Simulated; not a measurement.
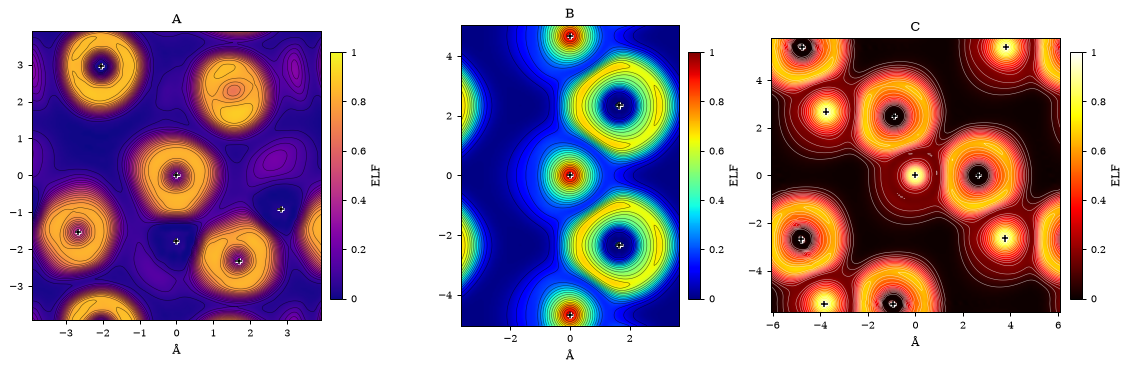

The electron localisation function of 3 systems, each on a plane through atoms (crosses mark nuclei in the plane).

Level of theory: DFT PBE, scalar-relativistic, plane waves, PAW.

System 1: Cd₁₅CuTe₁₆ (cell with a defect), the (100) plane of the calculation cell. Spin-polarised.

```yaml
crystal:
  lattice:
    - [6.62004, 6.62004, 6.62004]
    - [-6.62004, 6.62004, -6.62004]
    - [-6.62004, -6.62004, 6.62004]
  atoms:
    - { symbol: Cu, position: [0.00000, 0.00000, 0.00000] }
    - { symbol: Cd, position: [0.00000, 0.75496, 0.24793] }
    - { symbol: Cd, position: [0.24793, 0.75496, 0.00000] }
    - { symbol: Cd, position: [0.00000, 0.50000, 0.50000] }
    - { symbol: Cd, position: [0.24504, 0.49297, 0.24504] }
    - { symbol: Cd, position: [0.50000, 0.50000, 0.00000] }
    - { symbol: Cd, position: [0.00000, 0.24793, 0.75496] }
    - { symbol: Cd, position: [0.24504, 0.24504, 0.49297] }
    - { symbol: Cd, position: [0.49297, 0.24504, 0.24504] }
    - { symbol: Cd, position: [0.75496, 0.24793, 0.00000] }
    - { symbol: Cd, position: [0.24793, 0.00000, 0.75496] }
    - { symbol: Cd, position: [0.50000, 0.00000, 0.50000] }
    - { symbol: Cd, position: [0.75496, 0.00000, 0.24793] }
    - { symbol: Cd, position: [0.50703, 0.75207, 0.75207] }
    - { symbol: Cd, position: [0.75207, 0.75207, 0.50703] }
    - { symbol: Cd, position: [0.75207, 0.50703, 0.75207] }
    - { symbol: Te, position: [0.23073, 0.00000, 0.00000] }
    - { symbol: Te, position: [0.24907, 0.74790, 0.24907] }
    - { symbol: Te, position: [0.49883, 0.75093, 0.00000] }
    - { symbol: Te, position: [0.25210, 0.50117, 0.50117] }
    - { symbol: Te, position: [0.50117, 0.50117, 0.25210] }
    - { symbol: Te, position: [0.75093, 0.49883, 0.00000] }
    - { symbol: Te, position: [0.24907, 0.24907, 0.74790] }
    - { symbol: Te, position: [0.50117, 0.25210, 0.50117] }
    - { symbol: Te, position: [0.74790, 0.24907, 0.24907] }
    - { symbol: Te, position: [0.00000, 0.23073, 0.00000] }
    - { symbol: Te, position: [0.49883, 0.00000, 0.75093] }
    - { symbol: Te, position: [0.75093, 0.00000, 0.49883] }
    - { symbol: Te, position: [0.00000, 0.00000, 0.23073] }
    - { symbol: Te, position: [0.76927, 0.76927, 0.76927] }
    - { symbol: Te, position: [0.00000, 0.75093, 0.49883] }
    - { symbol: Te, position: [0.00000, 0.49883, 0.75093] }
```

System 2: CdTe, the (101) plane of the conventional cell. Space group F-43m; a cell that goes back to a database of computed crystals (as listed there, or changed since), not necessarily the ambient phase.

```
Cd Te
1.0
     6.62004    0.00000    0.00000
     0.00000    0.00000   -6.62004
     0.00000    6.62004    0.00000
Cd Te
4 4
Direct
  0.50000 0.50000 0.00000
  0.00000 0.50000 0.50000
  0.00000 0.00000 0.00000
  0.50000 0.00000 0.50000
  0.25000 0.75000 0.25000
  0.75000 0.75000 0.75000
  0.75000 0.25000 0.25000
  0.25000 0.25000 0.75000
```

System 3: SrLa₂Al₂O₇ (amorphous cell), the (010) plane of the calculation cell. 

**Which map belongs to which system?**

Panel A is system 3, SrLa₂Al₂O₇: the plane holds Al, O and Sr. Al–O (1.77 Å): the ELF peaks at about 0.85 in the valence shell of O, 0.6 Å from its nucleus, and is about 0.85 at the midpoint. Panel B is system 2, CdTe: the plane holds Cd and Te. Cd–Te (2.87 Å): the ELF is about 0.50 at the midpoint and 0.15 at its lowest between the atoms. Panel C is system 1, Cd₁₅CuTe₁₆: the plane holds Cu, Cd and Te. Cu–Te (2.65 Å): the ELF is about 0.55 at the midpoint.

Wall time of the runs: PBE cell relaxation (2 atoms), 2.3 s on 8 threads of Arm Neoverse V1; PBE single point (24 atoms), 32 s on 8 threads of AMD EPYC 7B13 (Zen 3); PBE relaxation (32 atoms), 5.4 min on 8 threads of Arm Neoverse V1. Launch command of the longest: `dft run input.yaml --threads 8 --pin off --max-ram 16384MiB --backend cpu --events-out ev --progress --plain --runs-dir out`. The times give a sense of scale, and aren't a controlled comparison. The hosts were shared with other jobs. The program was a development build.
